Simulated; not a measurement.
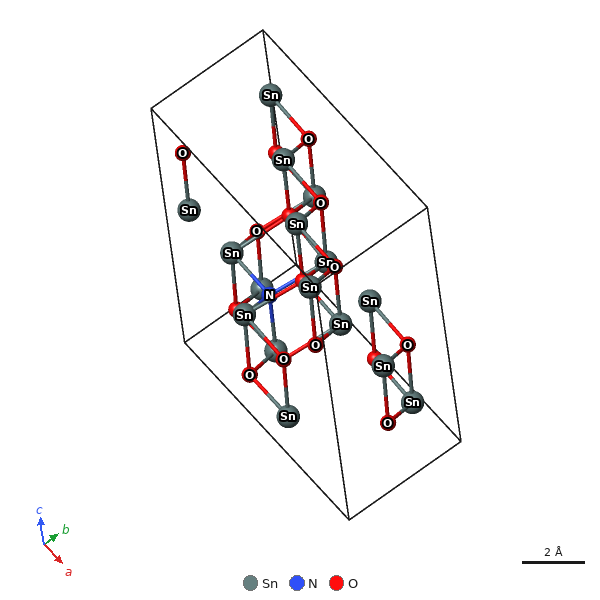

Ball-and-stick drawing of the structure, looking slightly off an axis. The lines enclose the supercell; boundary atoms appear with their images. The host is SnO, in a cell of 32 sites, and the cell carries a charge of -1.

### Name the defect and give its surroundings.

Nitrogen on an oxygen site (a substitutional impurity). It is bonded to four Sn in a distorted tetrahedral arrangement at about 2.2 Å.

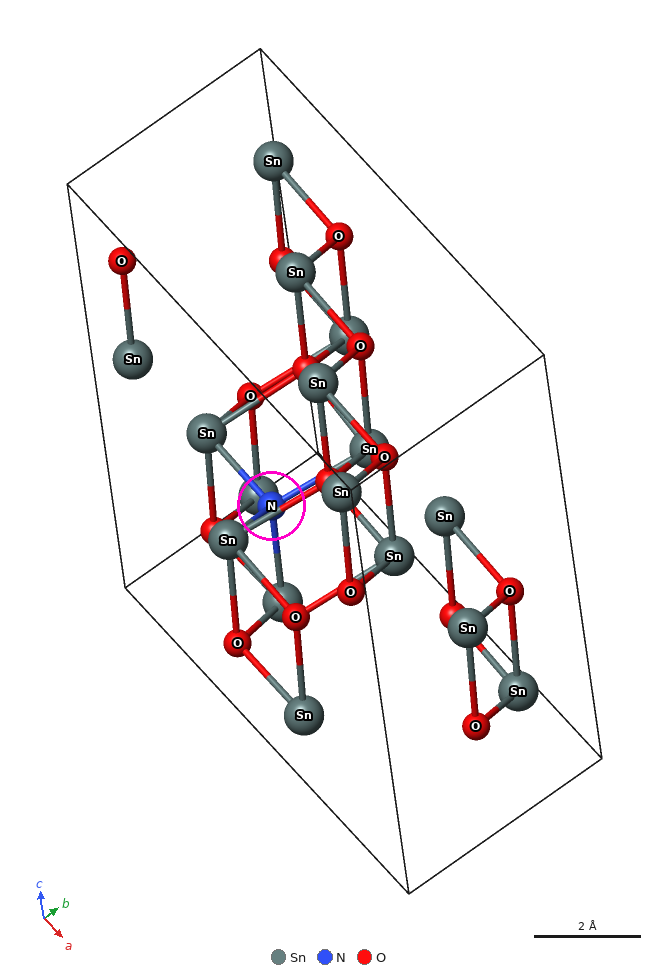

The same cell with a ring at the defect's site.

The atoms were relaxed in the host's cell with DFT PBE, scalar-relativistic, plane waves, PAW.

Timing: the PBE relaxation behind this (32 atoms in its input) needed 5 min of wall time on 4 threads of Arm Neoverse V1, with a peak memory of 3 GiB. The machine was shared, so the time is rough. The program was a development build.
